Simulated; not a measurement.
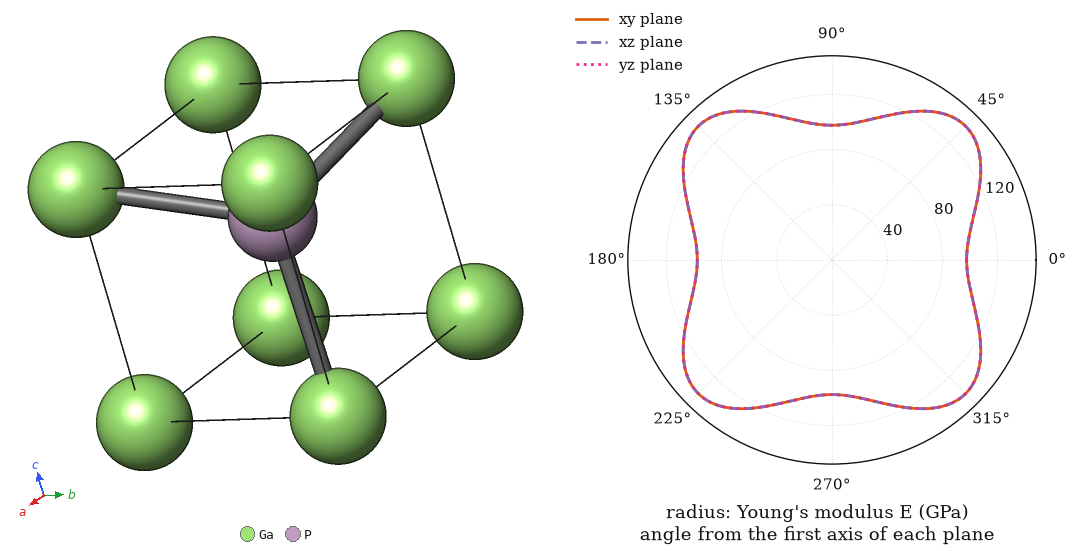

Plotted: Young's modulus as a function of direction in the xy, xz and yz planes for GaP, space group F-43m (No. 216). The cell is drawn beside the plot.

Starting cell:
```
CELL_PARAMETERS angstrom
0.00000 2.72525 2.72525
2.72525 0.00000 2.72525
2.72525 2.72525 0.00000
ATOMIC_POSITIONS crystal
Ga 0.00000 0.00000 0.00000
P 0.75000 0.75000 0.75000
```

Computed with an electronic-structure code: plane-wave DFT, no spin polarisation; elastic constants in Voigt order on the axes of the given cell. Level: PBEsol.

- k mesh: 6×6×6
- occupations: fixed
- potentials: built-in PAW
- wave cutoff: 420 eV
- density cutoff: 1680 eV
- program settings: xc grid level 2, xc grid task forces

This calculation gives: bulk modulus 83.0 GPa, shear modulus 53.0 GPa, least Young's modulus over all directions 97.6 GPa and largest 158.2 GPa.

Now P is replaced by As on all its sites, which gives GaAs in the same structure (cell of 22.59 Å³/atom against 20.24). What happens?

The bulk modulus falls from 83.0 to 70.6 GPa (−15 %), the shear modulus falls from 53.0 to 43.6 GPa (−18 %), the least Young's modulus over all directions falls from 97.6 to 80.7 GPa (−17 %) and the largest falls from 158.2 to 131.0 GPa (−17 %).

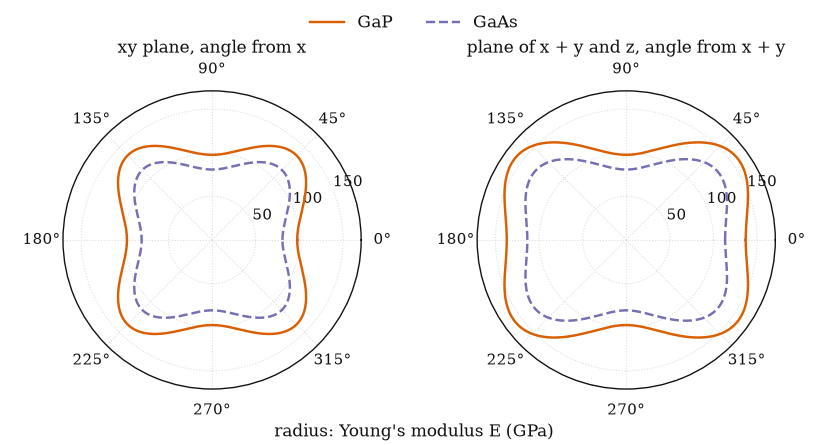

The two results together.

Time and hardware: of two timed runs behind this (PBEsol elastic-constant; inputs of 2 atoms), the shorter needed 11 s of wall time and the longer 15 s, on 2 threads of Arm Neoverse V1. Launch command: `dft run input.yaml --threads 2 --pin off --max-ram 5632MiB --backend cpu --events-out ev --progress --plain --runs-dir out`. The hosts were shared, and the program was a development build.
